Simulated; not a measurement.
Run report: Co, geometry relaxation (part 2 of 2)

The same run, continued: Co (6 atoms in the cell); DFT PBE, scalar-relativistic, plane waves, PAW, spin-polarised; cutoff 420 eV, 9×5×16 k-mesh, Gaussian smearing of 0.1 eV, collinear spins. The structure derives from a Materials Project entry. It belongs to a series of runs on one base structure; here: film's bulk on the substrate's plane, third vector and atoms relaxed.

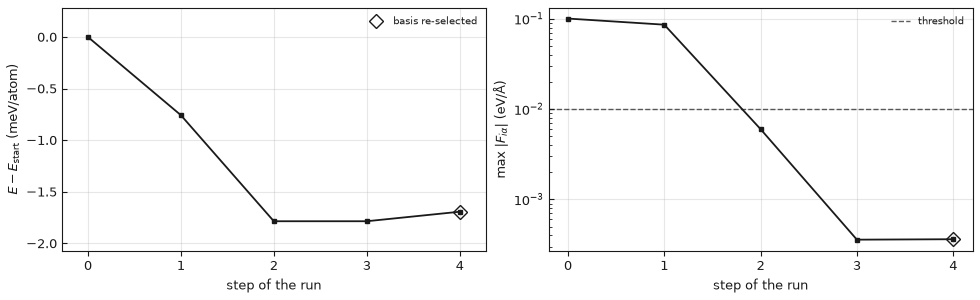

**Figure 1.** Progress of the relaxation, step by step (the first geometry is step 0 here and step 1 in the log).

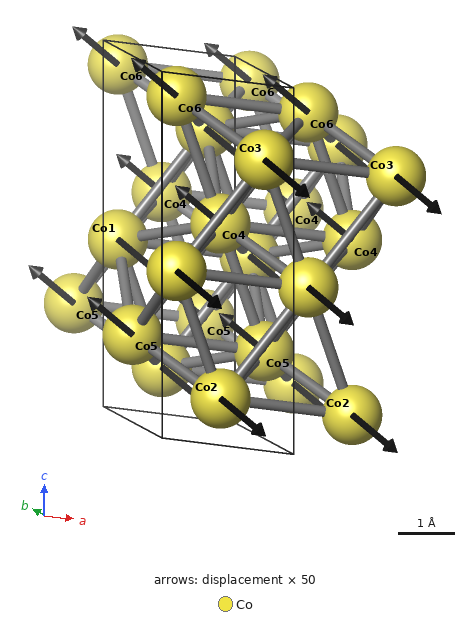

**Figure 2.** The starting structure with the displacements (without the part carried along by the change of the cell) as black arrows, magnified 50 times (ball-and-stick view of the reduced cell, repeated 2 × 2 × 1, seen slightly off an axis). The largest moves relative to the cell, 0.023 Å, are those of Co1, Co2, Co3, Co4, Co5 and Co6. Cell: a 2.523 → 2.507 Å (−0.6 %), b stays at 3.868 Å, c 6.738 → 6.718 Å (−0.3 %), β 99.3° → 98.9°. Volume −0.8 %. Among the contacts that change: Co1–Co4 2.415 → 2.435 Å, Co1–Co1 2.523 → 2.507 Å. The space group stays Cmcm (No. 63). After 3 geometry steps the energy has fallen by 1.8 meV per atom. The largest force component goes from 0.1 to 0.00036 eV/Å. The pressure goes from 1.51 to 3.21 GPa. A last SCF at the same geometry on a re-selected plane-wave basis shifts the energy by +0.1 meV per atom. (Atoms are counted from 1 in the order of the input.)

```
basis re-selected at this cell: Δ(F+E_penalty+E_count) = +5.528e-4 eV, ΔP = -0.010 GPa vs the last step (what re-selecting the basis moved, of the pressure what is left beyond the Pulay correction that the steps carried, after the strain that the cell walked since its last selection, with what the two solves' SCF thresholds leave and, on support functions, any second-order correction that the steps lacked; it is no measure of the basis error at this ecutwfc). This SCF's stress stands 4.13e-2 GPa from its target on what of the cell is left free (relax.cell.stress_tol is 1.00e-1 GPa) and its largest allowed force component is 3.62e-4 eV/Å (relax.f_tol is 1.00e-2 eV/Å): within both
SCF converged after 8 iterations
Magnetization: 9.4434 μB (55.7217 up, 46.2783 down)
Absolute magnetization: 10.4644 μB (∫|ρ↑−ρ↓|, with the PAW one-centre terms)
Spin contamination: 0.1689 ħ² per cell (⟨S²⟩ above its minimum at these occupations)
Per-site moments (μB) at R_I (Å): [(1.6534274736470773, 0.9980012203300058), (1.6534274736470782, 0.9980012203300056), (1.653427473647078, 0.998001220330005), (1.6534274736470782, 0.998001220330005), (1.6534274736470782, 0.9980012203300058), (1.6534274736470775, 0.9980012203300056)]
Free energy (F): -30756.772076 eV
Harris-Foulkes:  -30756.772076 eV  (|F-HF|=7.28e-12)
Internal energy: -30756.749882 eV  (E = F + TS)
E sigma→0 (E₀):  -30756.760979 eV
Entropy (-TS):   -0.022194 eV (-3.699 meV/atom)
Fermi energy:    18.931785 eV
--- Per-component energies (eV) ---
  E_band       = -1438.335621
  E_kinetic    = 2724.873421
  E_local      = -16918.778566  (includes V_loc(G=0)·N_el)
  E_nonlocal   = 2725.264291
  E_hartree    = 7097.672955
  E_xc         = -954.934323
  E_vxc        = -1232.356136  (∫ρ·V_xc dr)
  E_paw        = -9091.698347  (= ΣΔE_a)
  E_vpaw       = -2932.684889  (= ΣTr[D̂ρ^β])
  E_aug_tail   = 0.000453  (compensation charges beyond the density's cutoff)
  E_ewald      = -16339.149765
  E_smearing   = -0.022194  (= −TS)
  E_closure    = -0.000000  (closes the sum)
  Σ components = -30756.772076   (vs F -30756.772076, Δ=0.00e0)
--- Forces (eV/Å), atoms counted from 1 ---
  atom   1  Co    -0.00000000     0.00036241     0.00009403
  atom   2  Co    -0.00000000     0.00036241     0.00009403
  atom   3  Co     0.00000000     0.00036241     0.00009403
  atom   4  Co     0.00000000    -0.00036241    -0.00009403
  atom   5  Co    -0.00000000    -0.00036241    -0.00009403
  atom   6  Co    -0.00000000    -0.00036241    -0.00009403
  max |Σ_I F_I| component: 1.73e-18 eV/Å
--- Stress (GPa, compression-positive) ---
       14.454447      -0.000000       0.000000
       -0.000000      -4.791096      -0.015871
       -0.000000      -0.015871      -0.034138
  P = ⅓ Tr σ = 3.2097 GPa (32.097 kbar)
--- Band table (eV; the first three rows and the last of 410) ---
  k-point 0 ↑: bands = ["-77.1005", "-77.0636", "-77.0636", "-77.0251", "-77.0210", "-77.0210", "-40.5138", "-40.4100", "-40.4100", "-40.4002", "-40.4002", "-40.3370", "-40.3370", "-40.2822", "-40.2822", "-40.2684", "-40.2217", "-40.1929", "-40.1882", "-40.1882", "-40.1873", "-40.1873", "-40.1616", "-40.1208", "9.8716", "12.9497", "12.9497", "13.7554", "14.4388", "14.4388", "14.9698", "14.9698", "15.5757", "15.5757", "16.1187", "16.2471", "16.2471", "16.4953", "16.5776", "16.5855", "16.5855", "16.5932", "16.6522", "16.6522", "16.7352", "16.8287", "16.9523", "17.6520", "17.6520", "17.8405", "17.8405", "18.0326", "18.0326", "18.1543", "18.2637", "18.4670", "18.4670", "19.4441", "25.6924", "25.6924", "26.0359", "26.0359", "26.2063", "28.4744", "28.4744", "34.6865", "34.6865", "35.8903"]
  k-point 1 ↑: bands = ["-77.0986", "-77.0680", "-77.0578", "-77.0246", "-77.0213", "-77.0208", "-40.5094", "-40.4227", "-40.4165", "-40.3924", "-40.3793", "-40.3547", "-40.3253", "-40.2908", "-40.2729", "-40.2715", "-40.2300", "-40.1996", "-40.1965", "-40.1943", "-40.1899", "-40.1788", "-40.1701", "-40.1230", "10.0101", "12.5824", "13.4325", "13.8319", "14.4318", "14.5221", "14.7982", "15.1579", "15.4567", "15.5640", "16.1491", "16.1876", "16.2581", "16.3241", "16.5481", "16.6172", "16.6510", "16.6514", "16.6915", "16.7053", "16.7256", "16.8137", "16.8827", "17.5425", "17.5671", "17.7067", "17.8287", "17.9089", "17.9101", "18.2829", "18.4190", "18.4854", "18.5570", "20.0656", "25.0447", "25.2300", "26.2292", "26.5993", "26.6019", "28.5298", "29.0059", "33.3403", "33.8860", "34.8963"]
  k-point 2 ↑: bands = ["-77.0933", "-77.0706", "-77.0511", "-77.0229", "-77.0216", "-77.0212", "-40.4965", "-40.4299", "-40.4258", "-40.3710", "-40.3678", "-40.3582", "-40.3288", "-40.3042", "-40.2803", "-40.2593", "-40.2536", "-40.2152", "-40.2145", "-40.1984", "-40.1975", "-40.1941", "-40.1742", "-40.1296", "10.4175", "12.3734", "13.9582", "14.0383", "14.4960", "14.6477", "14.6658", "15.2815", "15.3084", "15.4475", "16.0450", "16.0808", "16.2000", "16.3880", "16.5405", "16.5481", "16.5612", "16.5738", "16.6922", "16.7456", "16.8138", "16.8198", "16.9314", "17.2389", "17.3208", "17.5217", "17.8536", "17.9135", "18.1581", "18.3312", "18.3685", "18.4743", "19.2769", "21.1824", "24.4520", "24.6876", "26.3043", "26.8121", "27.7357", "28.9297", "30.1514", "31.1464", "32.2974", "34.0981"]
  k-point 204 ↓: bands = ["-75.0349", "-75.0345", "-75.0229", "-75.0224", "-75.0093", "-75.0052", "-38.5249", "-38.5101", "-38.4196", "-38.4163", "-38.3701", "-38.3659", "-38.2896", "-38.2715", "-38.2555", "-38.2514", "-38.2442", "-38.2408", "-38.2397", "-38.2302", "-38.2285", "-38.2235", "-38.2221", "-38.2203", "12.7530", "12.7589", "13.6494", "13.6575", "14.8287", "14.9944", "16.5368", "16.7417", "16.8745", "16.9390", "17.0899", "17.1764", "17.6422", "17.7192", "17.8005", "17.8991", "18.0994", "18.2343", "18.2361", "18.2459", "18.3359", "18.7477", "18.9239", "19.2898", "19.5308", "19.6326", "19.7579", "19.7699", "19.8527", "19.8738", "20.1111", "20.2103", "20.2203", "20.2278", "21.0240", "21.6449", "27.0110", "27.0354", "34.9854", "35.0034", "35.4051", "36.1933", "36.2831", "36.6344"]
--- Relaxed structure (4 steps of the walk, 4 accepted, 1 SCFs on fresh bases) ---
  F+E_penalty+E_count = -30756.77207579 eV   max|allowed force component| = 3.624e-4 eV/Å   (the final SCF, on the basis selected at the relaxed cell)
  cell:  # Å, volume = 64.3625 Å³
    - [3.8679403894, 6.829764552762687e-96, 2.4717851462968044e-34]
    - [1.3659529105701948e-95, 7.735880505128837, -0.0020580869702187]
    - [1.385754299900839e-34, 1.2887365059076206, 2.150670336268315]
  atoms:
    - { symbol: Co, position: [0.25, 0.4426583925086164, 0.34390796709487237] }
    - { symbol: Co, position: [0.25, 0.1093250591752829, 0.3439079670948723] }
    - { symbol: Co, position: [0.25, 0.7759917258419494, 0.3439079670948723] }
    - { symbol: Co, position: [0.7499999999999999, 0.5573416074913838, 0.6560920329051273] }
    - { symbol: Co, position: [0.7499999999999999, 0.2240082741580504, 0.6560920329051273] }
    - { symbol: Co, position: [0.7499999999999999, 0.890674940824717, 0.6560920329051273] }
--- Löwdin populations: 6 sites ---
  site symbol       q [e]    m [muB]
     0     Co     16.7841     1.6390
     1     Co     16.7841     1.6390
     2     Co     16.7841     1.6390
     3     Co     16.7841     1.6390
     4     Co     16.7841     1.6390
     5     Co     16.7841     1.6390
  spilling = 0.012701 (of n_electrons = 102.000000)
```

## Trajectory as extended XYZ (Å, eV, eV/Å), 5 frames, from step=1 to step=5
```
6
Lattice="3.8679 0.0000 0.0000 0.0000 7.7359 0.0000 0.0000 1.2893 2.1685" Properties=species:S:1:pos:R:3:forces:R:3 step=1 energy=-30756.76192 pressure_GPa=1.51
Co    0.9670    3.8679    0.7228    0.0000   0.0009   0.1007
Co    0.9670    1.2893    0.7228    0.0000   0.0009   0.1007
Co    0.9670    6.4466    0.7228    0.0000   0.0009   0.1007
Co    2.9010    5.1573    1.4457    0.0000  -0.0009  -0.1007
Co    2.9010    2.5786    1.4457    0.0000  -0.0009  -0.1007
Co    2.9010    7.7359    1.4457    0.0000  -0.0009  -0.1007
6
Lattice="3.8679 0.0000 0.0000 0.0000 7.7359 0.0000 0.0000 1.2893 2.1619" Properties=species:S:1:pos:R:3:forces:R:3 step=2 energy=-30756.76646 pressure_GPa=2.14
Co    0.9670    3.8680    0.7253    0.0000   0.0007   0.0861
Co    0.9670    1.2893    0.7253    0.0000   0.0007   0.0861
Co    0.9670    6.4466    0.7253    0.0000   0.0007   0.0861
Co    2.9010    5.1572    1.4366    0.0000  -0.0007  -0.0861
Co    2.9010    2.5786    1.4366    0.0000  -0.0007  -0.0861
Co    2.9010    7.7358    1.4366    0.0000  -0.0007  -0.0861
6
Lattice="3.8679 0.0000 0.0000 0.0000 7.7359 -0.0039 0.0000 1.2882 2.1493" Properties=species:S:1:pos:R:3:forces:R:3 step=3 energy=-30756.77263 pressure_GPa=3.33
Co    0.9670    3.8676    0.7387    0.0000  -0.0021  -0.0060
Co    0.9670    1.2889    0.7400    0.0000  -0.0021  -0.0060
Co    0.9670    6.4462    0.7374    0.0000  -0.0021  -0.0060
Co    2.9010    5.1565    1.4066    0.0000   0.0021   0.0060
Co    2.9010    2.5779    1.4079    0.0000   0.0021   0.0060
Co    2.9010    7.7352    1.4053    0.0000   0.0021   0.0060
6
Lattice="3.8679 0.0000 0.0000 0.0000 7.7359 -0.0021 0.0000 1.2887 2.1507" Properties=species:S:1:pos:R:3:forces:R:3 step=4 energy=-30756.77263 pressure_GPa=3.22
Co    0.9670    3.8676    0.7387    0.0000   0.0004   0.0001
Co    0.9670    1.2889    0.7394    0.0000   0.0004   0.0001
Co    0.9670    6.4462    0.7380    0.0000   0.0004   0.0001
Co    2.9010    5.1571    1.4099    0.0000  -0.0004  -0.0001
Co    2.9010    2.5784    1.4106    0.0000  -0.0004  -0.0001
Co    2.9010    7.7357    1.4092    0.0000  -0.0004  -0.0001
6
Lattice="3.8679 0.0000 0.0000 0.0000 7.7359 -0.0021 0.0000 1.2887 2.1507" Properties=species:S:1:pos:R:3:forces:R:3 step=5 energy=-30756.77208 pressure_GPa=3.21
Co    0.9670    3.8676    0.7387    0.0000   0.0004   0.0001
Co    0.9670    1.2889    0.7394    0.0000   0.0004   0.0001
Co    0.9670    6.4462    0.7380    0.0000   0.0004   0.0001
Co    2.9010    5.1571    1.4099    0.0000  -0.0004  -0.0001
Co    2.9010    2.5784    1.4106    0.0000  -0.0004  -0.0001
Co    2.9010    7.7357    1.4092    0.0000  -0.0004  -0.0001
```

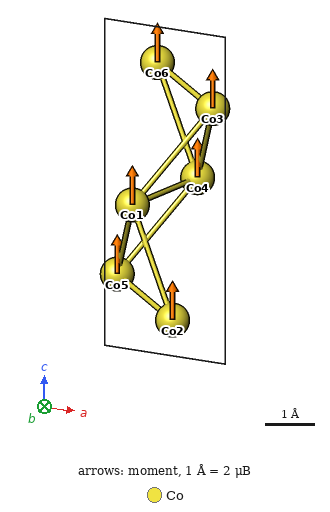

**Figure 3.** Magnetic moments of the sites as orange arrows (ball-and-stick view of the reduced cell, along the b axis; atoms are numbered from 1 in the order of the input); small moments hardly show. The run is collinear, so the axis drawn is arbitrary. Site moments: all 6 Co atoms (1.65 μB). They are counted near the atoms and needn't add up to the moment of the cell.

This output came from the following input.

## Input file
```yaml
crystal:
  lattice:
    - [3.8679403894, 0.0, 0.0]
    - [0.0, 7.7358807789, 0.0]
    - [0.0, 1.2893134631, 2.1684793415]
  atoms:
    - { symbol: Co, position: [0.25, 0.4444444444, 0.3333333333], spin: 1.84 }
    - { symbol: Co, position: [0.25, 0.1111111111, 0.3333333333], spin: 1.84 }
    - { symbol: Co, position: [0.25, 0.7777777778, 0.3333333333], spin: 1.84 }
    - { symbol: Co, position: [0.75, 0.5555555556, 0.6666666667], spin: 1.84 }
    - { symbol: Co, position: [0.75, 0.2222222222, 0.6666666667], spin: 1.84 }
    - { symbol: Co, position: [0.75, 0.8888888889, 0.6666666667], spin: 1.84 }
basis:
  ecutwfc: 420
kpoints:
  mp_grid: { grid: [9, 5, 16] }
hamiltonian:
  xc: pbe
scf:
  occupations: { method: gaussian, width: 0.1 }
output:
  forces: true
  stress: true
  eigenvalues: true
  populations: true
magnetization:
  spin_polarized: true
relax:
  adjacent_minimum: "off"
  f_tol: 0.01
  max_steps: 50
  cell: { fix: [a, b, gamma], stress_tol: 0.1 }
```

Run as:
```bash
dft run input.yaml --threads 8 --pin off --max-ram 20480MiB --backend cpu --events-out ev --progress --plain --runs-dir out
```

## Summary

```csv
quantity,value
outcome,converged
space group (tolerance 0.01 Å),Cmcm (63)
electrons treated,102
free energy,−30756.7721 eV
Fermi energy,18.932 eV
gap on the k-point mesh,none (metallic)
net moment of the cell,9.44 μB
integrated absolute moment,10.46 μB
pressure,3.21 GPa
final volume,64.36 Å³
largest force (length of the vector) at the end,under 0.001 eV/Å
final cell,"a = 3.868 Å, b = 7.736 Å, c = 2.507 Å, α = 59.08°, β = 90.00°, γ = 90.00°"
hardware,"8 threads of Arm Neoverse V2, 24 GiB of memory available, shared host"
wall time,89 s (CPU time 11 min)
peak memory,1.6 GiB
```
